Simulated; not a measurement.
Geometry relaxation, with input and output: V (part 2 of 2)

V (P6/mmm, 6 atoms in the cell); DFT PBEsol, scalar-relativistic, plane waves, PAW, spin-polarised; cutoff 420 eV, 12×12×8 k-mesh, Gaussian smearing of 0.1 eV, collinear spins. The structure derives from a Materials Project entry. It belongs to a series of runs on one base structure; here: 6 of 6 Ti sites taken by V, cell and atoms relaxed.

Geometry of the input (Å; fractional positions):
```
2.2016  -3.8132  0.0000
-4.4031  0.0000  0.0000
0.0000  0.0000  -4.6933
V  0.0000  1.0000  0.5000
V  0.0000  1.0000  0.0000
V  0.3333  0.6667  0.2500
V  0.3333  0.6667  0.7500
V  0.6667  0.3333  0.2500
V  0.6667  0.3333  0.7500
```

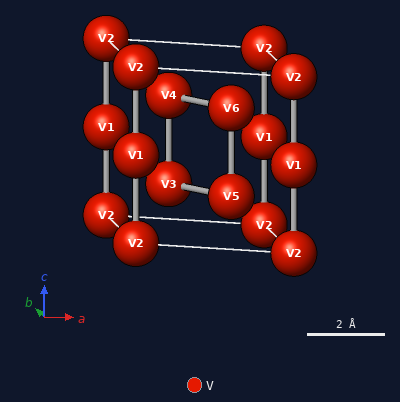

**Figure 1.** The geometry at step 2 of the log (ball-and-stick view of the cell of the calculation, seen slightly off an axis; atoms are numbered from 1 in the order of the input).

### Output, continued
```
SCF iter   1: F=—  HF=-17310.935262 eV  |F-HF|=—  |Δ(HF+E_count)|=         —  Δρ=7.82e-5 (↑7.62e-5 ↓7.82e-5)  dr2=5.39e-6  dr2_m=2.81e-6  M=-0.003 μB ∫|m|=0.003 μB  β_m=0.65  ethr=4.23e-9  ⟨swp⟩=2.2  Hψ=41319  notcnv=0
preconditioner: auto → none  [metal: Δε(μ)=0.002 eV  Ē_g=3.808 eV  σ=0.100 eV  W_gap=0.01  n_scr=8 (ndim 8)  ℏωp=22.9 eV  f_vac=0.000  D(μ)=6.81/eV (n_scr^D=82)]
SCF iter   2: F=—  HF=-17310.935279 eV  |F-HF|=—  |Δ(HF+E_count)|=   1.73e-5  Δρ=5.98e-5 (↑3.52e-5 ↓5.98e-5)  dr2=3.08e-6  dr2_m=8.13e-7  M=-0.001 μB ∫|m|=0.001 μB  β_m=0.45  ethr=4.23e-9  ⟨swp⟩=2.0  Hψ=17678  notcnv=0
SCF iter   3: F=—  HF=-17310.935289 eV  |F-HF|=—  |Δ(HF+E_count)|=   9.57e-6  Δρ=3.20e-5 (↑2.42e-5 ↓3.20e-5)  dr2=2.02e-7  dr2_m=5.14e-7  M=-0.001 μB ∫|m|=0.001 μB  β_m=0.63  ethr=3.95e-9  ⟨swp⟩=2.1  Hψ=15949  notcnv=0
SCF iter   4: F=—  HF=-17310.935298 eV  |F-HF|=—  |Δ(HF+E_count)|=   8.74e-6  Δρ=1.31e-5 (↑6.76e-6 ↓1.31e-5)  dr2=1.25e-7  dr2_m=4.96e-8  M=-0.000 μB ∫|m|=0.000 μB  β_m=0.77  ethr=2.58e-10  ⟨swp⟩=2.0  Hψ=17077  notcnv=0
SCF iter   5: F=—  HF=-17310.935299 eV  |F-HF|=—  |Δ(HF+E_count)|=   8.20e-7  Δρ=6.38e-6 (↑6.34e-6 ↓6.38e-6)  dr2=1.30e-7  dr2_m=1.28e-9  M=-0.000 μB ∫|m|=0.000 μB  β_m=0.59  ethr=1.60e-10  ⟨swp⟩=2.1  Hψ=17587  notcnv=0
SCF iter   6: F=—  HF=-17310.935299 eV  |F-HF|=—  |Δ(HF+E_count)|=   2.59e-8  Δρ=7.90e-7 (↑5.45e-7 ↓7.90e-7)  dr2=3.22e-10  dr2_m=2.55e-10  M=0.000 μB ∫|m|=0.000 μB  β_m=0.66  ethr=1.60e-10  ⟨swp⟩=2.9  Hψ=18250  notcnv=0
SCF iter   7: F=-17310.935299 eV  HF=-17310.935299 eV  |F-HF|=5.52e-9  |Δ(HF+E_count)|=   1.75e-9  Δρ=1.17e-6 (↑8.85e-7 ↓1.17e-6)  dr2=5.89e-9  dr2_m=1.84e-11  M=-0.000 μB ∫|m|=0.000 μB  ethr=1.00e-12  ⟨swp⟩=1.1  Hψ=24350  notcnv=0
the starting moments were not kept: the SCF closed with an absolute magnetisation of 1.6e-5 μB, where they sum to 12 μB in size (6 sites). That is at most 0.1 of that sum. Measured as dr2_m measures the in/out step, that magnetisation stands 3.8e-11 eV from none, at or under the dr2_threshold of 1.1e-7 eV: it is no larger than a step whose dr2_m would equal this threshold.
SCF 4 converged in 7 iterations: F = -17310.935299 eV  dr2 = 5.89e-9
relax step   4: F+E_penalty+E_count = -17310.93529860 eV  Δ(F+E_penalty+E_count) = -9.671e-6 eV  max|allowed force component| = 9.753e-17 eV/Å  Δτ_max = 0.0000 Å  P = +0.001 GPa  Ω = 78.720 Å³  energy of the carried Pulay correction = +4.378e-5 eV  (7 SCF iters, dr2 threshold 1.10e-7 eV, accepted)
Initial wavefunctions: pseudopotential atomic-orbital guess (no wavefunctions were taken with the density)
iter 1 solved again at ethr=5.51e-8 eV; its pass at ethr=3.10e-3 eV (dr2=4.30e-5 eV) is discarded
SCF iter   1: F=—  HF=-17310.935258 eV  |F-HF|=—  |Δ(HF+E_count)|=         —  Δρ=1.54e-6 (↑1.54e-6 ↓1.53e-6)  dr2=8.24e-10  dr2_m=3.77e-11  M=-0.000 μB ∫|m|=0.000 μB  β_m=0.65  ethr=5.51e-8  ⟨swp⟩=3.0  Hψ=55002  notcnv=0
eigensolver tolerance schedule: the retry pair's looser diagonalisation over-reported the residual by 52144.36 of it (diagonalisation noise at 12.65 of the residual, at the tolerance the schedule requests for it); recorded, not acted on — ethr = c·dr2/N_el stays at c = 1.0e-1
preconditioner: auto → none  [metal: Δε(μ)=0.003 eV  Ē_g=3.810 eV  σ=0.100 eV  W_gap=0.02  n_scr=8 (ndim 8)  ℏωp=22.9 eV  f_vac=0.000  D(μ)=6.82/eV (n_scr^D=82)]
SCF iter   2: F=—  HF=-17310.935257 eV  |F-HF|=—  |Δ(HF+E_count)|=   1.09e-6  Δρ=5.56e-7 (↑5.17e-7 ↓5.56e-7)  dr2=1.28e-10  dr2_m=1.44e-11  M=-0.000 μB ∫|m|=0.000 μB  β_m=0.63  ethr=1.06e-12  ⟨swp⟩=2.3  Hψ=17981  notcnv=0
SCF iter   3: F=-17310.935257 eV  HF=-17310.935257 eV  |F-HF|=6.91e-11  |Δ(HF+E_count)|=  4.37e-10  Δρ=1.43e-7 (↑9.28e-8 ↓1.43e-7)  dr2=7.70e-11  dr2_m=1.31e-12  M=-0.000 μB ∫|m|=0.000 μB  ethr=1.00e-12  ⟨swp⟩=2.1  Hψ=28375  notcnv=0
the starting moments were not kept: the SCF closed with an absolute magnetisation of 5.0e-6 μB, where they sum to 12 μB in size (6 sites). That is at most 0.1 of that sum. Measured as dr2_m measures the in/out step, that magnetisation stands 3.4e-12 eV from none, at or under the dr2_threshold of 5.4e-10 eV: it is no larger than a step whose dr2_m would equal this threshold.
SCF 5 converged in 3 iterations: F = -17310.935257 eV  dr2 = 7.70e-11
relax step   5: F+E_penalty+E_count = -17310.93525688 eV  Δ(F+E_penalty+E_count) = +4.172e-5 eV  max|allowed force component| = 7.093e-17 eV/Å  Δτ_max = 0.0000 Å  P = +0.001 GPa  Ω = 78.720 Å³  stress off target by 2.71e-3 GPa  SCF on the basis re-selected at this cell (its energy is not comparable with the rows above)  (3 SCF iters)
```

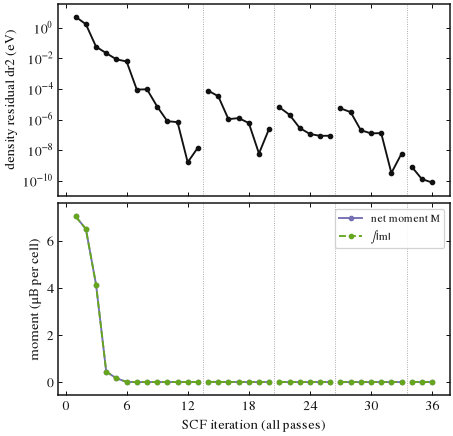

**Figure 2.** Convergence of the self-consistent field: density residual dr2 and magnetic moment against the SCF iteration. The dotted lines part the SCF passes of the relaxation: geometry steps, rejected trials and re-solves on a re-selected basis. The 5 passes take 3 to 13 iterations each, 36 in all. The net moment goes from 7.0 to 0.0 μB per cell, and ∫|m| falls to zero.

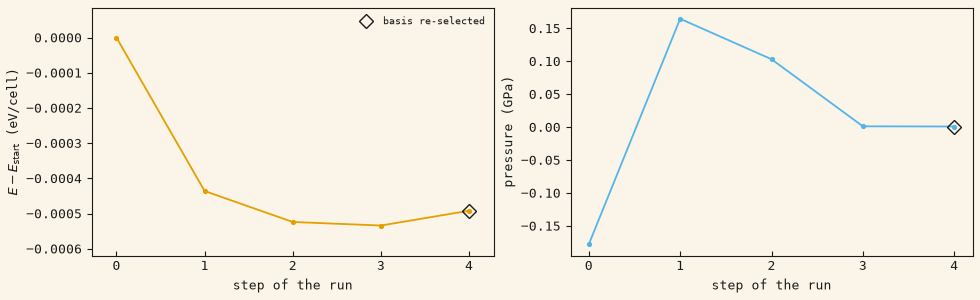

**Figure 3.** Progress of the relaxation, step by step (the first geometry is step 0 here and step 1 in the log). No atom moves by more than 0.005 Å relative to the cell. Cell: a = b 4.403 → 4.397 Å (−0.1 %), c 4.693 → 4.702 Å (+0.2 %). Volume −0.1 %. Among the contacts that change: V1–V2 2.347 → 2.351 Å. The space group stays P6/mmm (No. 191). After 3 geometry steps the energy has fallen by 0.5 meV per cell of the calculation. All forces vanish by symmetry, so only the cell relaxes. The pressure goes from −0.18 to 0.00 GPa. A last SCF at the same geometry on a re-selected plane-wave basis shifts the energy by +0.0 meV per cell of the calculation. (Atoms are counted from 1 in the order of the input.)

```
basis re-selected at this cell: Δ(F+E_penalty+E_count) = +4.172e-5 eV, ΔP = -0.000 GPa vs the last step (what re-selecting the basis moved, of the pressure what is left beyond the Pulay correction that the steps carried, after the strain that the cell walked since its last selection, with what the two solves' SCF thresholds leave and, on support functions, any second-order correction that the steps lacked; it is no measure of the basis error at this ecutwfc). This SCF's stress stands 2.71e-3 GPa from its target on what of the cell is left free (relax.cell.stress_tol is 1.50e-1 GPa) and its largest allowed force component is 7.09e-17 eV/Å (relax.f_tol is 1.50e-2 eV/Å): within both
SCF converged after 3 iterations
Magnetization: -0.0000 μB (39.0000 up, 39.0000 down)
Absolute magnetization: 0.0000 μB (∫|ρ↑−ρ↓|, with the PAW one-centre terms)
Spin contamination: 0.0000 ħ² per cell (⟨S²⟩ above its minimum at these occupations)
Per-site moments (μB) at R_I (Å): [(-1.182877559648498e-6, 0.9697436724194533), (-1.182877559648498e-6, 0.9697436724194533), (3.970492884197898e-7, 0.9697436724194533), (3.970492884197897e-7, 0.9697436724194533), (3.970492884741964e-7, 0.9697436724194533), (3.970492884741963e-7, 0.9697436724194533)]
Free energy (F): -17310.935257 eV
Harris-Foulkes:  -17310.935257 eV  (|F-HF|=6.91e-11)
Internal energy: -17310.901172 eV  (E = F + TS)
E sigma→0 (E₀):  -17310.918214 eV
Entropy (-TS):   -0.034085 eV (-5.681 meV/atom)
Fermi energy:    17.087839 eV
--- Per-component energies (eV) ---
  E_band       = -830.788183
  E_kinetic    = 2024.069219
  E_local      = -5320.412518  (includes V_loc(G=0)·N_el)
  E_nonlocal   = -260.841745
  E_hartree    = 2452.903305
  E_xc         = -778.486688
  E_vxc        = -991.350620  (∫ρ·V_xc dr)
  E_paw        = -6520.836952  (= ΣΔE_a)
  E_vpaw       = -1188.060472  (= ΣTr[D̂ρ^β])
  E_aug_tail   = 0.001493  (compensation charges beyond the density's cutoff)
  E_ewald      = -8908.195360
  E_core_change = 0.898075  (= ΣΔE_core)
  E_smearing   = -0.034085  (= −TS)
  E_closure    = 0.000000  (closes the sum)
  Σ components = -17310.935257   (vs F -17310.935257, Δ=0.00e0)
--- Forces (eV/Å), atoms counted from 1 ---
  atom   1  V     -0.00000000    -0.00000000    -0.00000000
  atom   2  V      0.00000000    -0.00000000    -0.00000000
  atom   3  V      0.00000000     0.00000000    -0.00000000
  atom   4  V      0.00000000     0.00000000    -0.00000000
  atom   5  V     -0.00000000    -0.00000000     0.00000000
  atom   6  V     -0.00000000    -0.00000000     0.00000000
  max |Σ_I F_I| component: 3.70e-17 eV/Å
--- Stress (GPa, compression-positive) ---
       -0.000018      -0.000000      -0.000000
       -0.000000      -0.000018       0.000000
       -0.000000       0.000000       0.002707
  P = ⅓ Tr σ = 0.0009 GPa (0.009 kbar)
--- Band table (eV; the first three rows and the last of 190) ---
  k-point 0 ↑: bands = ["-46.5695", "-46.3988", "-46.3493", "-46.2718", "-46.2073", "-46.1130", "-21.0716", "-21.0061", "-20.8946", "-20.6697", "-20.6697", "-20.5391", "-20.5391", "-20.4672", "-20.4672", "-20.2130", "-20.2130", "-20.0067", "-20.0067", "-19.9977", "-19.9977", "-19.6907", "-19.5627", "-19.5462", "10.2803", "13.9927", "13.9927", "14.3359", "14.6389", "14.6389", "15.3798", "15.6634", "15.6634", "15.6892", "15.6892", "15.6993", "16.1780", "16.1947", "16.9807", "16.9807", "17.6153", "17.6153", "18.0371", "18.0371", "19.5588", "19.5588", "19.5702", "19.5702", "19.6997", "19.6997", "20.0546", "20.0546", "20.9196", "20.9196"]
  k-point 1 ↑: bands = ["-46.5591", "-46.3910", "-46.3405", "-46.2850", "-46.2131", "-46.1222", "-21.0220", "-20.9537", "-20.8457", "-20.6621", "-20.6621", "-20.5286", "-20.5286", "-20.4750", "-20.4750", "-20.2297", "-20.2297", "-20.0046", "-20.0046", "-19.9939", "-19.9939", "-19.7464", "-19.6207", "-19.6003", "10.4086", "14.0640", "14.0640", "14.4833", "14.6879", "14.6879", "14.8163", "15.6206", "15.6206", "15.6631", "15.6631", "15.8906", "16.3429", "16.5231", "17.0696", "17.0696", "17.6257", "17.6257", "18.0136", "18.0136", "19.4633", "19.4633", "19.5033", "19.5033", "19.6631", "19.6631", "20.0424", "20.0424", "20.8077", "20.8077"]
  k-point 2 ↑: bands = ["-46.5291", "-46.3689", "-46.3208", "-46.3154", "-46.2313", "-46.1483", "-20.8796", "-20.8037", "-20.7057", "-20.6405", "-20.6405", "-20.4984", "-20.4984", "-20.4973", "-20.4973", "-20.2733", "-20.2733", "-19.9989", "-19.9989", "-19.9872", "-19.9872", "-19.9036", "-19.7844", "-19.7531", "10.7810", "13.9094", "14.2674", "14.2674", "14.8256", "14.8256", "14.8968", "15.4833", "15.4833", "15.5811", "15.5811", "16.4472", "16.7643", "16.7834", "17.3274", "17.3274", "17.6554", "17.6554", "17.9496", "17.9496", "19.1634", "19.1634", "19.3912", "19.3912", "19.5661", "19.5661", "20.0193", "20.0193", "20.5454", "20.5454"]
  k-point 94 ↓: bands = ["-46.3296", "-46.3296", "-46.3153", "-46.3153", "-46.3153", "-46.3153", "-20.6908", "-20.6908", "-20.5052", "-20.5052", "-20.5052", "-20.5052", "-20.2967", "-20.2967", "-20.2967", "-20.2967", "-20.2737", "-20.2737", "-20.1327", "-20.1327", "-20.1327", "-20.1327", "-20.0074", "-20.0074", "13.9812", "13.9812", "14.4051", "14.4051", "14.4051", "14.4051", "15.5040", "15.5040", "16.2528", "16.2528", "16.2528", "16.2528", "16.7782", "16.7782", "16.7782", "16.7782", "17.7844", "17.7844", "17.9573", "17.9573", "17.9573", "17.9573", "19.0694", "19.0694", "19.7913", "19.7913", "19.7913", "19.7913", "20.1946", "20.1946"]
--- Relaxed structure (4 steps of the walk, 4 accepted, 1 SCFs on fresh bases) ---
  F+E_penalty+E_count = -17310.93525688 eV   max|allowed force component| = 7.093e-17 eV/Å   (the final SCF, on the basis selected at the relaxed cell)
  cell:  # Å, volume = 78.7198 Å³
    - [2.198442212718669, -3.8078136098752267, 4.1993000835725856e-34]
    - [-4.396884425387408, -2.882668486560867e-11, -1.2609706251563165e-33]
    - [-1.3440686557826702e-33, -2.811123985950683e-34, -4.701787502639774]
  atoms:
    - { symbol: V, position: [-3.6912573380187553e-35, 1.0000000000000002, 0.5000000000000001] }
    - { symbol: V, position: [-1.780840540644939e-68, 1.0000000000000002, -2.6965513441439765e-35] }
    - { symbol: V, position: [0.33333333333333337, 0.6666666666666667, 0.25000000000000006] }
    - { symbol: V, position: [0.33333333333333337, 0.6666666666666667, 0.7500000000000001] }
    - { symbol: V, position: [0.6666666666666666, 0.33333333333333337, 0.25000000000000006] }
    - { symbol: V, position: [0.6666666666666666, 0.33333333333333337, 0.7500000000000001] }
--- Löwdin populations: 6 sites ---
  site symbol       q [e]    m [muB]
     0      V     12.7992    -0.0000
     1      V     12.7992    -0.0000
     2      V     12.8896     0.0000
     3      V     12.8896     0.0000
     4      V     12.8896     0.0000
     5      V     12.8896     0.0000
  spilling = 0.010810 (of n_electrons = 78.000000)
```

### File populations.tsv
```
# site	symbol	l	j	q_up	q_dn
# orbitals = lowdin
# n_electrons = 78.000000
# spilling = 0.010810
0	V	0_3S	-	0.991141	0.991141
0	V	0_4S	-	0.403379	0.403379
0	V	1_3P	-	2.993296	2.993296
0	V	2_3D	-	2.011792	2.011794
1	V	0_3S	-	0.991141	0.991141
1	V	0_4S	-	0.403379	0.403379
1	V	1_3P	-	2.993296	2.993296
1	V	2_3D	-	2.011792	2.011794
2	V	0_3S	-	0.990441	0.990441
2	V	0_4S	-	0.404051	0.404051
2	V	1_3P	-	2.990723	2.990723
2	V	2_3D	-	2.059587	2.059587
3	V	0_3S	-	0.990441	0.990441
3	V	0_4S	-	0.404051	0.404051
3	V	1_3P	-	2.990723	2.990723
3	V	2_3D	-	2.059587	2.059587
4	V	0_3S	-	0.990441	0.990441
4	V	0_4S	-	0.404051	0.404051
4	V	1_3P	-	2.990723	2.990723
4	V	2_3D	-	2.059587	2.059587
5	V	0_3S	-	0.990441	0.990441
5	V	0_4S	-	0.404051	0.404051
5	V	1_3P	-	2.990723	2.990723
5	V	2_3D	-	2.059587	2.059587
```

### Trajectory as extended XYZ (Å, eV, eV/Å), 5 frames, from step=1 to step=5
```
6
Lattice="2.2016 -3.8132 0.0000 -4.4031 0.0000 0.0000 0.0000 0.0000 -4.6933" Properties=species:S:1:pos:R:3:forces:R:3 step=1 energy=-17310.93477 pressure_GPa=-0.18
V    -4.4031    0.0000   -2.3466    0.0000   0.0000   0.0000
V    -4.4031    0.0000    0.0000    0.0000   0.0000   0.0000
V    -2.2016   -1.2711   -1.1733    0.0000   0.0000   0.0000
V    -2.2016   -1.2711   -3.5200    0.0000   0.0000   0.0000
V     0.0000   -2.5421   -1.1733    0.0000   0.0000   0.0000
V     0.0000   -2.5421   -3.5200    0.0000   0.0000   0.0000
6
Lattice="2.1989 -3.8086 0.0000 -4.3978 0.0000 0.0000 0.0000 0.0000 -4.6959" Properties=species:S:1:pos:R:3:forces:R:3 step=2 energy=-17310.93520 pressure_GPa=0.16
V    -4.3978    0.0000   -2.3480    0.0000   0.0000   0.0000
V    -4.3978    0.0000    0.0000    0.0000   0.0000   0.0000
V    -2.1989   -1.2695   -1.1740    0.0000   0.0000   0.0000
V    -2.1989   -1.2695   -3.5219    0.0000   0.0000   0.0000
V     0.0000   -2.5391   -1.1740    0.0000   0.0000   0.0000
V     0.0000   -2.5391   -3.5219    0.0000   0.0000   0.0000
6
Lattice="2.1985 -3.8079 0.0000 -4.3970 0.0000 0.0000 0.0000 0.0000 -4.6991" Properties=species:S:1:pos:R:3:forces:R:3 step=3 energy=-17310.93529 pressure_GPa=0.10
V    -4.3970    0.0000   -2.3496    0.0000   0.0000   0.0000
V    -4.3970    0.0000    0.0000    0.0000   0.0000   0.0000
V    -2.1985   -1.2693   -1.1748    0.0000   0.0000   0.0000
V    -2.1985   -1.2693   -3.5243    0.0000   0.0000   0.0000
V     0.0000   -2.5386   -1.1748    0.0000   0.0000   0.0000
V     0.0000   -2.5386   -3.5243    0.0000   0.0000   0.0000
6
Lattice="2.1984 -3.8078 0.0000 -4.3969 0.0000 0.0000 0.0000 0.0000 -4.7018" Properties=species:S:1:pos:R:3:forces:R:3 step=4 energy=-17310.93530 pressure_GPa=0.00
V    -4.3969    0.0000   -2.3509    0.0000   0.0000   0.0000
V    -4.3969    0.0000    0.0000    0.0000   0.0000   0.0000
V    -2.1984   -1.2693   -1.1754    0.0000   0.0000   0.0000
V    -2.1984   -1.2693   -3.5263    0.0000   0.0000   0.0000
V     0.0000   -2.5385   -1.1754    0.0000   0.0000   0.0000
V     0.0000   -2.5385   -3.5263    0.0000   0.0000   0.0000
6
Lattice="2.1984 -3.8078 0.0000 -4.3969 0.0000 0.0000 0.0000 0.0000 -4.7018" Properties=species:S:1:pos:R:3:forces:R:3 step=5 energy=-17310.93526 pressure_GPa=0.00
V    -4.3969    0.0000   -2.3509    0.0000   0.0000   0.0000
V    -4.3969    0.0000    0.0000    0.0000   0.0000   0.0000
V    -2.1984   -1.2693   -1.1754    0.0000   0.0000   0.0000
V    -2.1984   -1.2693   -3.5263    0.0000   0.0000   0.0000
V     0.0000   -2.5385   -1.1754    0.0000   0.0000   0.0000
V     0.0000   -2.5385   -3.5263    0.0000   0.0000   0.0000
```

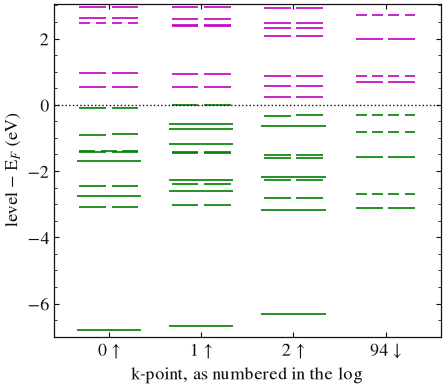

**Figure 4.** Kohn–Sham levels near the Fermi level (dotted) at the few k-points that the log prints; levels within 0.02 eV of each other stand side by side. The system is metallic on the full mesh.

Cost: the PBEsol cell relaxation behind this (6 atoms in its input) took 86 s of wall time on one thread of AMD EPYC 9R45 (Zen 5), with a peak memory of 0.87 GiB. The command was `dft run input.yaml --threads 1 --pin off --max-ram 2560MiB --backend cpu --events-out ev --progress --plain --runs-dir out`. The host was shared with other jobs. The program was a development build.
